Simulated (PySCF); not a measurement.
**C: charges calculation**

System: C (Fd-3m, 2 atoms in the cell).
Method: Kohn-Sham DFT of a periodic cell in Gaussian orbitals, PBE0(a), gth-dzvp/gth-pbe, no spin polarisation (PySCF 2.14.0).

The structure derives from an entry of the Crystallography Open Database. It belongs to a series of runs on one base structure; here: exact exchange share = 0.15.

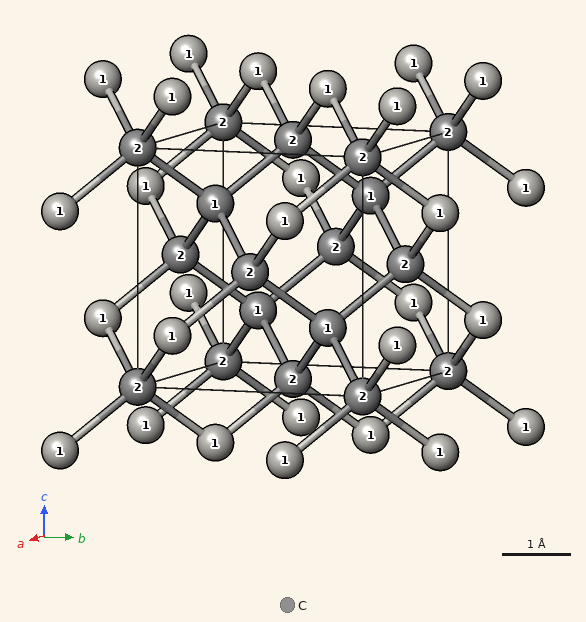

Fig. 1: The input geometry (ball-and-stick view of the cell 4 times as large as that of the calculation, set on its symmetry axes, seen slightly off an axis; neighbours outside the cell are drawn fainter; atoms are numbered from 1 in the order of the input). An atom can appear more than once, as a periodic image. Near neighbours in the periodic cell (some may lie outside the picture): C has 4 C at 1.54 Å.

**The input**
```python
import json
import numpy as np
from pyscf.pbc import gto, scf, dft, df
from pyscf.pbc.tools import pyscf_ase
from ase.spacegroup import crystal

atoms = crystal(['C'], [[0.25, 0.25, 0.25]],
                spacegroup=227, setting=1, cellpar=[3.56674, 3.56674, 3.56674, 90.0, 90.0, 90.0], primitive_cell=True)  # Fd-3m: C 8a
cell = pyscf_ase.cell_from_ase(atoms)
cell.basis = 'gth-dzvp'
cell.pseudo = 'gth-pbe'
cell.ke_cutoff = 130  # hartree
cell.exp_to_discard = 0.02
cell.precision = 1e-08
cell.max_memory = 5880  # MB
cell.verbose = 4
cell.build()

res = {}
kpts = cell.make_kpts([3, 3, 3])
mf = dft.KRKS(cell, kpts, xc='0.15*HF + 0.85*GGA_X_PBE, GGA_C_PBE', exxdiv='ewald')
mf = mf.density_fit()
mf.with_df._cderi = 'cderi.h5'  # three-centre integrals saved by an earlier run on this cell, basis and mesh
mf.conv_tol = 1e-07
mf.max_cycle = 60

mf.kernel()
res.update(converged=bool(mf.converged), e_tot=mf.e_tot, nelec=cell.nelectron, nao=cell.nao, mesh=list(map(int, cell.mesh)), a=cell.lattice_vectors().tolist(), coords=cell.atom_coords().tolist(),
           mo_energy=[np.real(x).tolist() for x in mf.mo_energy], mo_occ=[np.real(x).tolist() for x in mf.mo_occ])
res.update(kpts=cell.get_scaled_kpts(kpts).tolist())
res['parts'] = {k: float(np.real(v)) for k, v in mf.scf_summary.items() if np.isscalar(v)}
json.dump(res, open('results.json', 'w'))
if not mf.converged:
    raise SystemExit('SCF not converged')

print('levels (eV)')
for i, kp in enumerate(res['kpts'][:40]):
    print('k %7.4f %7.4f %7.4f  ' % tuple(kp), ' '.join('%.3f' % (x * 27.211386) for x in res['mo_energy'][i][:9]))

# Mulliken populations
dm, s = np.asarray(mf.make_rdm1()), np.asarray(mf.get_ovlp())
sites = cell.aoslice_by_atom()[:, 2:]
tot = np.einsum('kij,kji->i', dm, s).real / len(kpts)
res['mulliken'] = [cell.atom_charge(i) - tot[a0:a1].sum() for i, (a0, a1) in enumerate(sites)]
print('Mulliken charges', np.round(res['mulliken'], 5))
res['meta_lowdin'] = mf.mulliken_meta()[1].tolist()
res['done'] = True
json.dump(res, open('results.json', 'w'))
```

Run as:
```bash
OMP_NUM_THREADS=4 python -u run.py > log
```

**Log**
```
Discarded 0 diffused primitive functions, 0 contracted functions

PySCF version 2.14.0

[INPUT] verbose = 4
[INPUT] num. atoms = 2
[INPUT] num. electrons = 8
[INPUT] charge = 0
[INPUT] spin (= nelec alpha-beta = 2S) = 0
[INPUT] symmetry False subgroup None
[INPUT] Mole.unit = angstrom
[INPUT] Symbol           X                Y                Z      unit          X                Y                Z       unit  Magmom
[INPUT]  1 C      0.891685000000   0.891685000000   0.891685000000 AA    1.685040439383   1.685040439383   1.685040439383 Bohr   0.0
[INPUT]  2 C      0.000000000000   0.000000000000   0.000000000000 AA    0.000000000000   0.000000000000   0.000000000000 Bohr   0.0

nuclear repulsion = -12.7873442517853
number of shells = 6
number of NR pGTOs = 42
number of NR cGTOs = 26
basis = gth-dzvp
ecp = {}
lattice vectors  a1 [0.000000000, 3.370080879, 3.370080879]
                 a2 [3.370080879, 0.000000000, 3.370080879]
                 a3 [3.370080879, 3.370080879, 0.000000000]
dimension = 3
low_dim_ft_type = None
Cell volume = 76.551
exp_to_discard = 0.02
rcut = 22.07448407082675 (nimgs = [6 6 6])
precision = 1e-08
pseudo = gth-pbe
ke_cutoff = 130
    = [27 27 27] mesh (19683 PWs)

******** <class 'pyscf.pbc.dft.krks.KRKS'> ********
method = KRKS
initial guess = minao
damping factor = 0
level_shift factor = 0
DIIS = <class 'pyscf.scf.diis.CDIIS'>
diis_start_cycle = 1
diis_space = 8
diis_damp = 0
SCF conv_tol = 1e-07
SCF conv_tol_grad = None
SCF max_cycles = 60
direct_scf = True
direct_scf_tol = 1e-13

******** PBC SCF flags ********
N kpts = 27
Exchange divergence treatment (exxdiv) = ewald
    madelung (= occupied orbital energy shift) = 0.22674342441860365
    Total energy shift due to Ewald probe charge = -1/2 * Nelec*madelung = -0.906973697674
DF object = <pyscf.pbc.df.df.GDF object>
XC functionals = 0.15*HF + 0.85*GGA_X_PBE, GGA_C_PBE
small_rho_cutoff = 0
radial grids:
    Treutler-Ahlrichs [JCP 102, 346 (1995); DOI:10.1063/1.469408] (M4) radial grids

becke partition: Becke, JCP 88, 2547 (1988); DOI:10.1063/1.454033
pruning grids: <function nwchem_prune>
grids dens level: 3
symmetrized grids: False
atomic radii adjust function: <function treutler_atomic_radii_adjust>
Set gradient conv threshold to 0.000316228

******** <class 'pyscf.pbc.df.rsdf_builder._RSNucBuilder'> ********
mesh = [9 9 9] (729 PWs)
ke_cutoff = 13.903978281907268
omega = 0.4704335680132057
exclude_d_aux = False
exclude_dd_block = True
j2c_eig_always = False
has_long_range = True
tot grids = 26425
cell vol = 76.5510173  sum(weights) = 76.9034133
nelec by numeric integration = 8.010476811453355
init E= -11.8711775267342
  HOMO = 0.458250812061  LUMO = 0.631930399817  gap/eV = 4.72606
nelec by numeric integration = 8.004495031693741
cycle= 1 E= -11.3564807772364  delta_E= 0.515  |g|= 0.612  |ddm|= 45.6
  HOMO = 0.476976957656  LUMO = 0.674894237484  gap/eV = 5.38560
nelec by numeric integration = 8.005009581333226
cycle= 2 E= -11.3596785489658  delta_E= -0.0032  |g|= 0.096  |ddm|= 60.2
  HOMO = 0.468731236921  LUMO = 0.670473393825  gap/eV = 5.48968
nelec by numeric integration = 8.004927550537294
cycle= 3 E= -11.3597583930204  delta_E= -7.98e-05  |g|= 0.00273  |ddm|= 8.13
  HOMO = 0.468868319117  LUMO = 0.670591842791  gap/eV = 5.48918
nelec by numeric integration = 8.0049294531224
cycle= 4 E= -11.3597584899584  delta_E= -9.69e-08  |g|= 5.36e-05  |ddm|= 0.346
  HOMO = 0.468864077492  LUMO = 0.670589267601  gap/eV = 5.48922
nelec by numeric integration = 8.004929437953995
Extra cycle  E= -11.3597584899902  delta_E= -3.17e-11  |g|= 1.3e-05  |ddm|= 0.00366
converged SCF energy = -11.3597584899902
levels (eV)
k  0.0000  0.0000  0.0000   -9.826 12.758 12.758 12.758 19.836 19.836 19.836 27.857 41.431
k  0.0000  0.0000  0.3333   -6.708 2.911 10.338 10.338 22.623 22.624 22.898 29.940 37.830
k  0.0000  0.0000  0.6667   -6.708 2.911 10.338 10.338 22.623 22.624 22.898 29.940 37.830
k -0.0000  0.3333  0.0000   -6.708 2.911 10.338 10.338 22.623 22.624 22.898 29.940 37.830
k -0.0000  0.3333  0.3333   -5.677 5.198 7.195 7.195 18.248 21.920 28.717 28.717 36.781
k  0.0000  0.3333  0.6667   -2.096 1.219 2.934 7.850 20.499 27.543 28.173 29.664 31.703
k -0.0000  0.6667  0.0000   -6.708 2.911 10.338 10.338 22.623 22.624 22.898 29.940 37.830
k -0.0000  0.6667  0.3333   -2.096 1.219 2.934 7.850 20.499 27.543 28.173 29.664 31.703
k -0.0000  0.6667  0.6667   -5.677 5.198 7.195 7.195 18.248 21.920 28.717 28.717 36.781
k  0.3333 -0.0000 -0.0000   -6.708 2.911 10.338 10.338 22.623 22.624 22.898 29.940 37.830
k  0.3333 -0.0000  0.3333   -5.677 5.198 7.195 7.195 18.248 21.920 28.717 28.717 36.781
k  0.3333  0.0000  0.6667   -2.096 1.219 2.934 7.850 20.499 27.543 28.173 29.664 31.703
k  0.3333  0.3333 -0.0000   -5.677 5.198 7.195 7.195 18.248 21.920 28.717 28.717 36.781
k  0.3333  0.3333  0.3333   -6.708 2.911 10.338 10.338 22.623 22.623 22.898 29.940 37.829
k  0.3333  0.3333  0.6667   -2.096 1.219 2.934 7.850 20.499 27.543 28.173 29.665 31.703
k  0.3333  0.6667  0.0000   -2.096 1.219 2.934 7.850 20.499 27.543 28.173 29.664 31.703
k  0.3333  0.6667  0.3333   -2.096 1.219 2.934 7.850 20.499 27.543 28.173 29.665 31.703
k  0.3333  0.6667  0.6667   -2.096 1.219 2.934 7.850 20.499 27.543 28.173 29.665 31.703
k  0.6667 -0.0000 -0.0000   -6.708 2.911 10.338 10.338 22.623 22.624 22.898 29.940 37.830
k  0.6667 -0.0000  0.3333   -2.096 1.219 2.934 7.850 20.499 27.543 28.173 29.664 31.703
k  0.6667 -0.0000  0.6667   -5.677 5.198 7.195 7.195 18.248 21.920 28.717 28.717 36.781
k  0.6667  0.3333 -0.0000   -2.096 1.219 2.934 7.850 20.499 27.543 28.173 29.664 31.703
k  0.6667  0.3333  0.3333   -2.096 1.219 2.934 7.850 20.499 27.543 28.173 29.665 31.703
k  0.6667  0.3333  0.6667   -2.096 1.219 2.934 7.850 20.499 27.543 28.173 29.665 31.703
k  0.6667  0.6667 -0.0000   -5.677 5.198 7.195 7.195 18.248 21.920 28.717 28.717 36.781
k  0.6667  0.6667  0.3333   -2.096 1.219 2.934 7.850 20.499 27.543 28.173 29.665 31.703
k  0.6667  0.6667  0.6667   -6.708 2.911 10.338 10.338 22.623 22.623 22.898 29.940 37.829
Mulliken charges [-0.0018  0.0018]
 ** Mulliken pop on meta-lowdin orthogonal AOs **
 ** Mulliken pop  **
pop of  0 C 2s            0.89626
pop of  0 C 3s            0.00269
pop of  0 C 2px           1.02945
pop of  0 C 2py           1.02945
pop of  0 C 2pz           1.02945
pop of  0 C 3px           0.00245
pop of  0 C 3py           0.00245
pop of  0 C 3pz           0.00245
pop of  0 C 3dxy          0.00162
pop of  0 C 3dyz          0.00162
pop of  0 C 3dz^2         0.00024
pop of  0 C 3dxz          0.00162
pop of  0 C 3dx2-y2       0.00024
pop of  1 C 2s            0.89626
pop of  1 C 3s            0.00269
pop of  1 C 2px           1.02945
pop of  1 C 2py           1.02945
pop of  1 C 2pz           1.02945
pop of  1 C 3px           0.00245
pop of  1 C 3py           0.00245
pop of  1 C 3pz           0.00245
pop of  1 C 3dxy          0.00162
pop of  1 C 3dyz          0.00162
pop of  1 C 3dz^2         0.00024
pop of  1 C 3dxz          0.00162
pop of  1 C 3dx2-y2       0.00024
 ** Mulliken atomic charges  **
charge of    0C =     -0.00001
charge of    1C =      0.00001
```

**Key numbers**

- outcome: converged
- space group (tolerance 0.01 Å): Fd-3m (227)
- electrons treated: 8
- free energy: −309.1148 eV
- total energy: −309.1148 eV
- Fermi energy: 12.758 eV
- gap on the k-point mesh: 5.49 eV
- hardware: 4 threads of AMD EPYC (Zen 3), 189 GiB of memory available, shared host
- wall time: 3.8 min (CPU time 6.7 min)
- peak memory: 1.3 GiB

**Remarks**

Points of doubt noted for this run: mesh coarse for exact exchange. The mesh needn't hold the band edges, so the true gap of this method can differ. The k-point mesh may be coarse for a cell of this size, so the results may not be converged.
